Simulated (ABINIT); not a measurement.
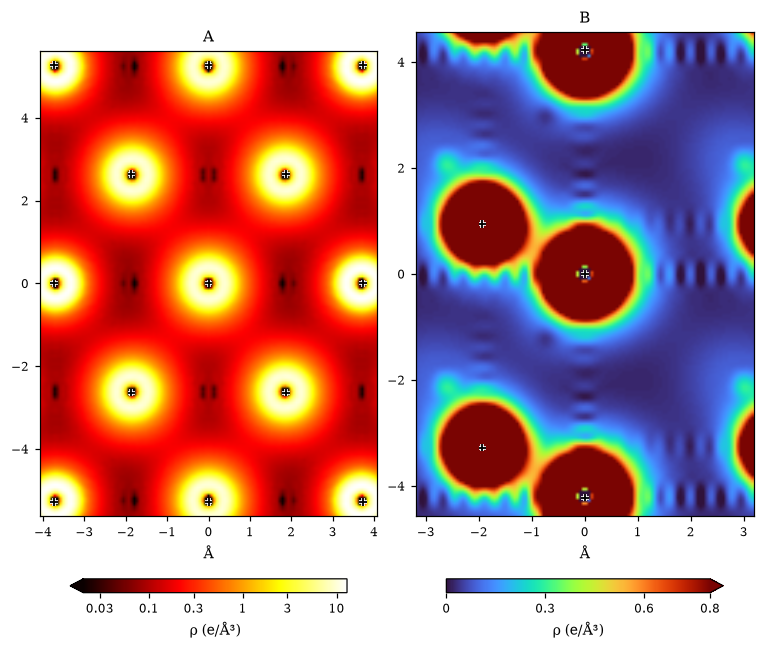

The valence electron density of 2 systems, each on a plane through atoms (crosses mark nuclei in the plane).

The calculation used ABINIT 10.8.3, Kohn-Sham DFT of a periodic cell, PBEsol, PseudoDojo NC SR PBEsol v0.4.1 standard.

System 1: GaSb3, the (011) plane of the conventional cell. Space group Fm-3m; a cell that goes back to a database of computed crystals (as listed there, or changed since), not necessarily the ambient phase; computed pressure about −3 GPa in this cell.

```
Sb Ga
1.0
     7.46119    0.00000    0.00000
     0.00000    7.46119    0.00000
     0.00000    0.00000    7.46119
Sb Ga
12 4
Direct
  0.50000 0.00000 0.00000
  0.00000 0.50000 0.00000
  0.00000 0.00000 0.50000
  0.50000 0.50000 0.50000
  0.75000 0.25000 0.25000
  0.25000 0.75000 0.25000
  0.25000 0.25000 0.75000
  0.75000 0.75000 0.75000
  0.25000 0.25000 0.25000
  0.75000 0.75000 0.25000
  0.75000 0.25000 0.75000
  0.25000 0.75000 0.75000
  0.00000 0.00000 0.00000
  0.50000 0.50000 0.00000
  0.50000 0.00000 0.50000
  0.00000 0.50000 0.50000
```

System 2: SnO, the (100) plane of the conventional cell. Space group Pmn2₁; a cell that goes back to a database of computed crystals (as listed there, or changed since), not necessarily the ambient phase; not relaxed (largest force 0.3 eV/Å); computed pressure about −3 GPa in this cell.

```xyz
4
Lattice="3.3550 0.0000 0.0000 0.0000 5.6741 0.0000 0.0000 0.0000 4.2220" Properties=species:S:1:pos:R:3 pbc="T T T"
Sn    1.6775    4.3582    0.0555
Sn    0.0000    1.3159    2.1665
O     1.6775    0.6171    1.0000
O     0.0000    5.0570    3.1110
```

Question: Which map belongs to which system?

Answer: Panel A is system 1, GaSb3: the plane holds Sb and Ga. Ga–Sb (3.23 Å): the density is about 0.16 e/Å³ at the midpoint. Panel B is system 2, SnO: the plane holds Sn and O. Sn–O (2.15 Å): the density is about 0.54 e/Å³ at the midpoint.

Wall times with 4 atoms in the input: PBEsol single point, 1.8 min on 4 MPI ranks; PBEsol band structure, 19 min on one thread. They ran on Arm Neoverse V2. Launch command of the longer: `abinit run.abi > log 2>&1`. Each time covers all that its run computed. The hosts were shared with other jobs, which can slow a run.
